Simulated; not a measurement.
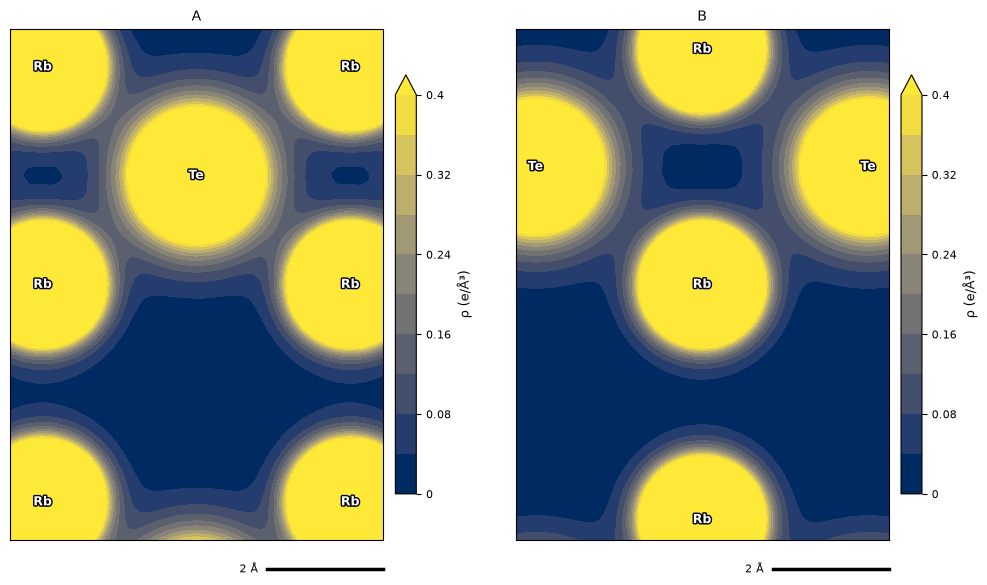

Rb$_{2}$Te. The valence pseudo-density of two cells that differ in size, on the (11̄0) plane of each (indices in the axes of the calculation cell), at one length scale and on one colour scale; one has 35.1 and the other 44.4 Å³ an atom.

These are results of DFT, PBEsol, PAW with the program's default frozen-core files, scalar-relativistic; relaxation of cell and atoms, not measurements.

Q: Which panel shows the smaller cell, and what does the compression change?

A: Panel A is the smaller cell, by 21 % in volume. From the larger cell to the smaller, Rb–Te goes from 3.51 to 3.25 Å, and the density at its midpoint from 0.11 to 0.16 e/Å³; the pressure goes from 2.0 to 10 GPa; the Kohn–Sham gap goes from 2.1 eV to 2.4 eV.

Of two timed runs behind this (PBEsol relaxation; inputs of 3 atoms), the shorter needed 6.9 s of wall time and the longer 7.8 s, on one thread of Intel Xeon 6975P-C (Granite Rapids). The hosts were shared, and the program was a development build.
